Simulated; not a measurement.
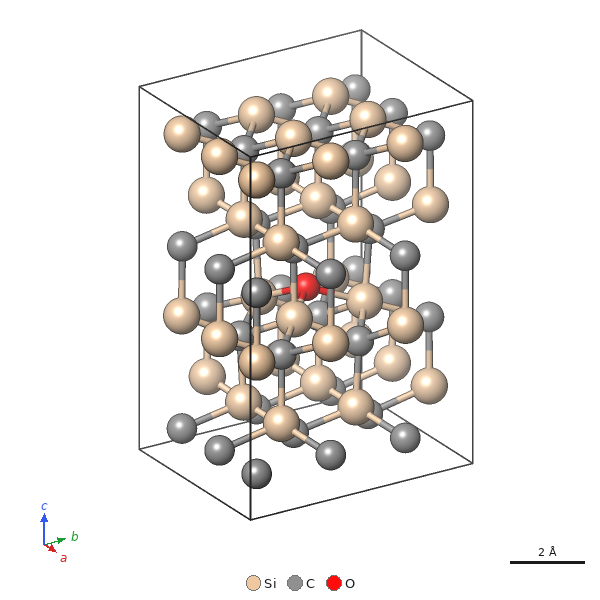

The figure gives a ball-and-stick picture of the atoms, viewed slightly off an axis. The wireframe shows the supercell. The host is SiC, in a cell of 72 sites, and the cell is neutral.

**What imperfection does the supercell contain?**

An interstitial oxygen atom. It is bonded to three Si in a trigonal pyramidal arrangement at about 1.8 Å.

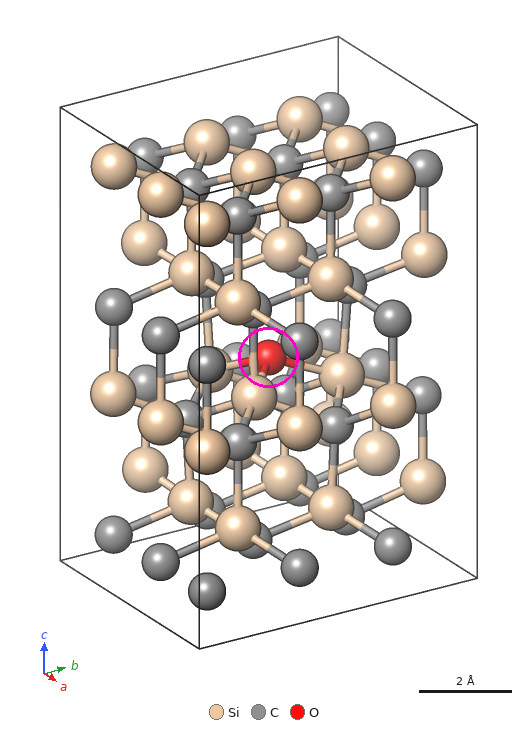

The same cell with a ring at the defect's site.

The atoms were relaxed in the host's cell with the program, DFT PBE, scalar-relativistic, plane waves, PAW.

Time and hardware: the PBE relaxation behind this took 41 s of wall time on 4 threads of Intel Xeon Platinum 8488C (Sapphire Rapids). Shared machine; development build.
